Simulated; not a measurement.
```
CELL_PARAMETERS angstrom
3.94992 0.00000 -5.67731
-3.94992 0.00000 -5.67731
0.00000 8.48535 -2.83866
ATOMIC_POSITIONS crystal
Ba 0.32765 0.33991 0.65911
Ba 0.16920 0.16477 0.33017
Ba 0.00787 0.98692 0.00986
Ba 0.83991 0.82765 0.65911
Ba 0.66477 0.66920 0.33017
Ba 0.48692 0.50787 0.00986
Ti 0.85273 0.35273 0.63082
Ti 0.65920 0.15920 0.33114
Ti 0.47475 0.97475 0.01173
Ti 0.32759 0.82759 0.66533
Ti 0.16462 0.66462 0.32735
Ti 0.98807 0.48807 0.99698
Se 0.67285 0.17285 0.83791
O 0.51255 0.01255 0.50404
O 0.33099 0.83099 0.18269
O 0.17432 0.67432 0.83085
O 0.01348 0.51348 0.49466
O 0.83371 0.33371 0.16056
O 0.76801 0.26801 0.48812
O 0.57906 0.07906 0.18303
O 0.40883 0.90883 0.84944
O 0.25617 0.75617 0.50434
O 0.08767 0.58767 0.17253
O 0.93224 0.43224 0.82809
O 0.59756 0.60168 0.65428
O 0.41995 0.42324 0.33488
O 0.24171 0.24300 0.01190
O 0.10168 0.09756 0.65428
O 0.92324 0.91995 0.33488
O 0.74300 0.74171 0.01190
```

Computed without spin polarisation.

Theory: DFT PBEsol, scalar-relativistic, plane waves, PAW.

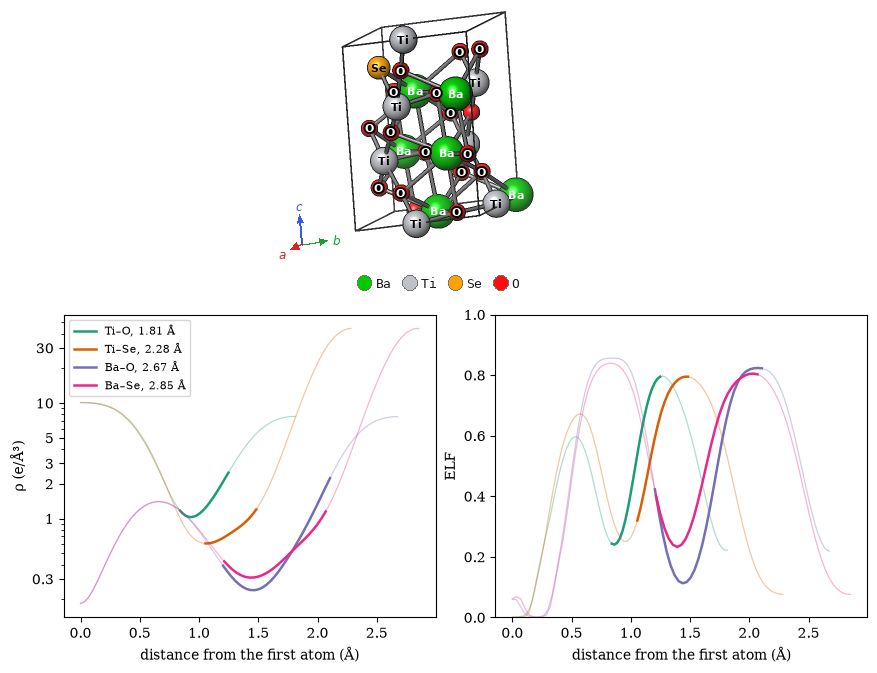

Ba$_{6}$Ti$_{6}$SeO$_{17}$ (cell with a defect). Valence charge density (pseudo) and ELF along straight lines between neighbouring atoms. Thin, pale parts lie inside the atomic spheres. The structure is drawn too.

Core electrons are frozen (PAW), and the valence fields are smoothed inside the atomic spheres.

Question: What can be read from the curves?

Answer: Ti–O (1.81 Å): the density is about 1 e/Å³ at the midpoint; the ELF peaks at about 0.80 in the valence shell of O, 0.5 Å from its nucleus, and is about 0.25 at the midpoint; no shared electron pair shows on this line.
Ti–Se (2.28 Å): ρ is about 0.63 e/Å³ halfway; the ELF is about 0.45 at the midpoint.
Ba–O (2.67 Å): ρ is about 0.27 e/Å³ halfway, with its minimum of 0.24 e/Å³ about 1.5 Å from Ba; the ELF is about 0.15 at the midpoint (a closed-shell, largely ionic contact).
Ba–Se (2.85 Å): ρ is about 0.31 e/Å³ halfway; the ELF is about 0.25 at the midpoint: a closed-shell, largely ionic contact.

The PBEsol relaxation behind this (30 atoms in its input) took 39 s of wall time on 8 threads of Arm Neoverse V2, with a peak memory of 1.2 GiB. Launch command: `dft run input.yaml --threads 8 --pin off --max-ram 16384MiB --backend cpu --events-out ev --progress --plain --runs-dir out`. The host was shared, so the time is rough. The program was a development build.
